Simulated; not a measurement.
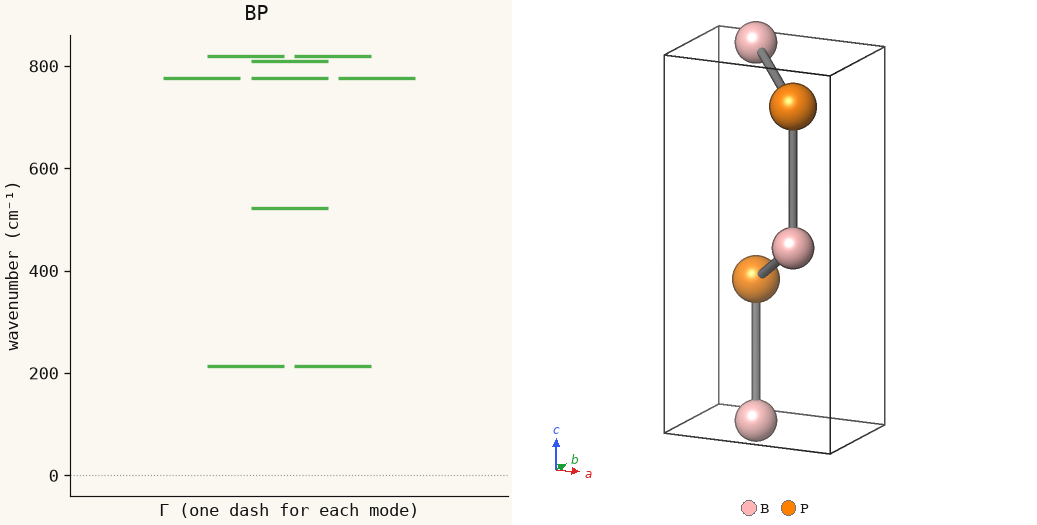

The plot gives the computed zone-centre optical phonon frequencies (the three acoustic modes are left out) for BP, space group P6_3mc (No. 186). The conventional cell is drawn beside the plot.

Structure:
```
CELL_PARAMETERS angstrom
3.16845 0.00000 0.00000
-1.58422 2.74396 0.00000
0.00000 0.00000 5.25556
ATOMIC_POSITIONS crystal
B 0.66667 0.33333 0.50048
B 0.33333 0.66667 0.00048
P 0.66667 0.33333 0.87452
P 0.33333 0.66667 0.37452
```

Calculation: harmonic phonon frequencies at the zone centre with atoms at rest in the given cell, without the long-range term of polar modes, the three translations left out, imaginary frequencies are negative; plane waves with PAW datasets, Γ-centred k mesh. Level: PBE, no spin polarisation.

wave cutoff 420 eV; k mesh 12×12×6; occupations fixed; pressure 5 GPa; phonon method linear response.

Question: Is the structure dynamically stable by these modes?

Answer: No frequency is imaginary, so the structure is stable to these displacements (zone-boundary modes weren't tested here).

Question: What is the highest frequency?

Answer: The highest mode lies at 819.8 cm⁻¹ (without the field of polar modes).

Limits of the calculation: a crossing between the sampled k points may be missed; response not fully shown to be converged on the k mesh; gap may have closed between mesh points.

The computed values:

```json
{"frequency (cm⁻¹)": "213.4"}
{"frequency (cm⁻¹)": "213.4"}
{"frequency (cm⁻¹)": "522.6"}
{"frequency (cm⁻¹)": "775.5"}
{"frequency (cm⁻¹)": "781.5"}
{"frequency (cm⁻¹)": "781.5"}
{"frequency (cm⁻¹)": "810.5"}
{"frequency (cm⁻¹)": "819.8"}
{"frequency (cm⁻¹)": "819.8"}
```

The PBE phonon run behind this took 55 s on one thread of AMD EPYC 9R45 (Zen 5), with a peak memory of 0.89 GiB. Command: `dft run input.yaml --threads 1 --pin off --max-ram 3072MiB --backend cpu --events-out ev --progress --plain --runs-dir out`. The host was shared, and the program was a development build.
